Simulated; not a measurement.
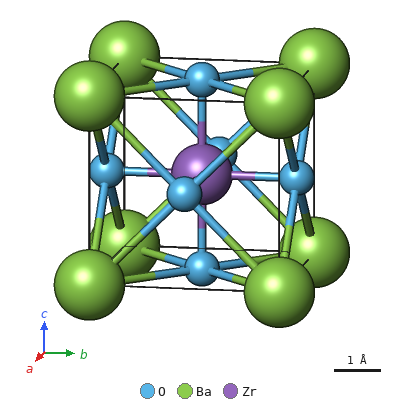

Structure drawing (ball-and-stick), viewed slightly off an axis. Thin lines show the conventional unit cell, with boundary atoms drawn in all their periodic places. Cell: a = 4.21 Å, b = 4.21 Å, c = 4.21 Å, α = 90.00°, β = 90.00°, γ = 90.00°.

Starting structure: a structure as deposited in the Crystallography Open Database, scaled to 98.9 % of the listed volume. The structure drawn was relaxed with the program, DFT, PAW plane waves, r2SCAN, spin-orbit.

> Notes on the structure:

Chemical formula BaZrO3. Space group: Pm-3m (No. 221). Lattice: primitive cubic. The structure type is cubic perovskite. Atoms per cell: 5 (1 Ba, 1 Zr, 3 O). The coordination shell of O holds four Ba and two Zr in a distorted octahedral arrangement (about 3.0 Å to Ba, 2.1 Å to Zr). About every Ba there are twelve O in a cuboctahedral arrangement at about 3.0 Å. Each Zr has six O in an octahedral arrangement at about 2.1 Å. The bonds build a three-dimensional framework.

Run with DFT, PAW plane waves, r2SCAN, spin-orbit and these settings: 500 eV cutoff, a 6×6×6 grid in reciprocal space, Gaussian smearing of 0.15 eV, no moments seeded, so the run stays non-magnetic, spinor wavefunctions.

> Does it come out as a metal, or with a gap?

An insulator at this level, with a gap of 3.70 eV on the k-mesh.

> What are the atomic charges by Bader's partition?

Ba +1.58 e; Zr +2.64 e; O -1.41 e.

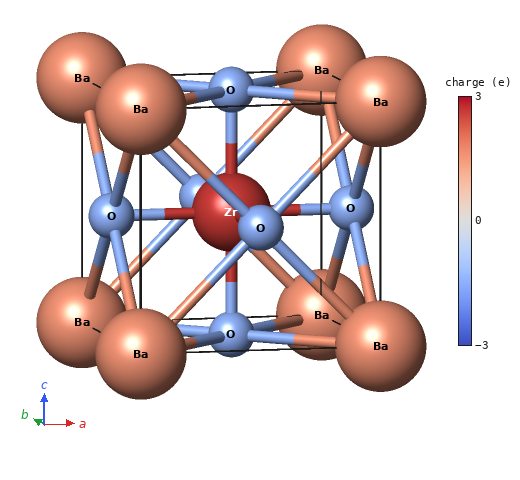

The atoms coloured by those charges. The run's cell of 5 atoms is drawn.

> Do the forces and the stress vanish for this geometry?

Yes. All forces vanish to within 0.01 eV/Å. The pressure is 0.0 GPa, close to zero.

Cost: the run behind this (5 atoms in its input) needed 1.9 min of wall time on 2 threads (processor not recorded). Command: `dft run input.yaml --threads 2 --pin off --max-ram 3584MiB --backend cpu --events-out ev --progress --plain --runs-dir out`. The program was a development build.
